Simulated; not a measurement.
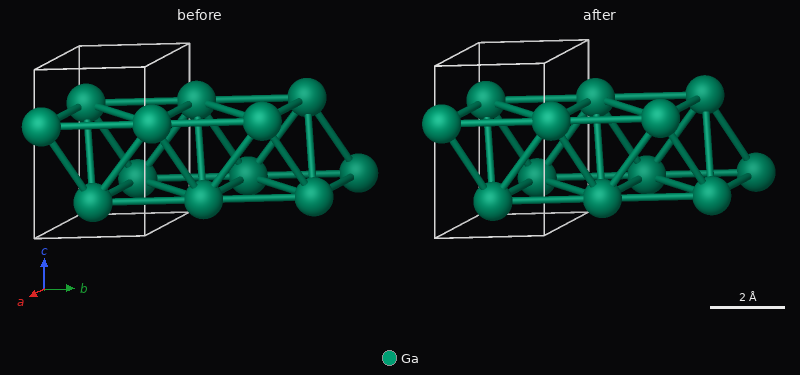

The structure of crystalline Ga (a generated structure, set up in P6_3/mmc) before (left) and after (right) a relaxation, at one scale.

The picture is a ball-and-stick view of the cell of the calculation, repeated 2 × 3 × 1 with one cell outlined, seen slightly off an axis.

Case: Y → Ga on all its sites, cell and atoms relaxed.

Method: DFT PBE, scalar-relativistic, plane waves, PAW. (plane-wave cutoff 420 eV; k-point mesh 15 × 15 × 10; occupations gaussian; smearing width 0.1 eV; no spin polarisation; cell and atoms relaxed; force threshold 0.01 eV/Å; at most 60 steps)

> Describe what moved and what it gained.

Over 2 accepted moves (4 points after the start) the energy falls by 4.7 meV per cell of the calculation. All forces vanish by symmetry, so only the cell relaxes. The pressure goes from 0.15 to −0.01 GPa. The line search rejected the trial step at point 2 of the run, counted from 0. The SCF was repeated once at an unchanged geometry on a basis and grid sized afresh for the cell, which shifted the energy by less than 0.05 meV per cell of the calculation at most. No atom moves by more than 0.005 Å relative to the cell. Cell: a = b 3.043 → 3.015 Å (−0.9 %), c 4.757 → 4.854 Å (+2.0 %). Volume +0.1 %. Near-neighbour distances that change, for instance: Ga–Ga 2.957 → 2.987 Å, Ga–Ga 3.043 → 3.015 Å. The space group stays P6_3/mmc (No. 194). The run took roughly 10 core-seconds on a shared host.
